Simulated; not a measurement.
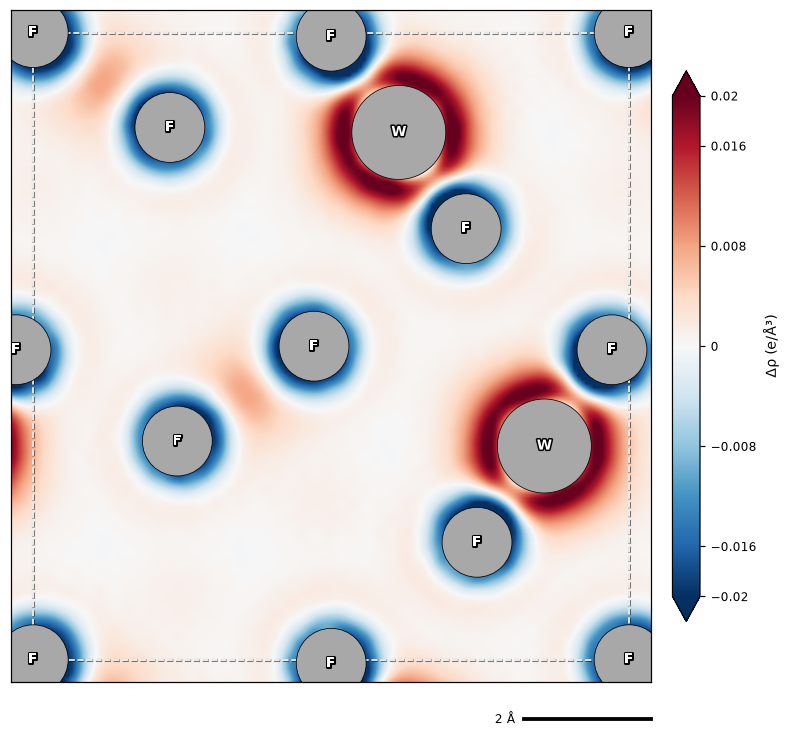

WF$_{6}$. Difference of the valence pseudo-densities of two functionals at the same geometry, on the (011) plane of the calculation cell: one of PBE and r2SCAN less the other.

Both computed with an electronic-structure code (plane waves, PAW), on the same k-point mesh. Grey discs cover the atomic cores.

### Which was subtracted from which, and what does the map show?

It is PBE less r2SCAN. Against r2SCAN, PBE gives more density around W (+0.009 e/Å³ on average at 1.1 Å from the nucleus), less density around F (−0.011 e/Å³ on average at 0.7 Å from the nucleus) and a change of +0.007 e/Å³ at the midpoint of W–F.

Of two timed runs behind this (inputs of 28 atoms), the shorter took 39 s of wall time and the longer 56 s, on 4 threads of Intel Xeon Platinum 8259CL (Skylake/Cascade Lake). The hosts were shared, and the program was a development build.
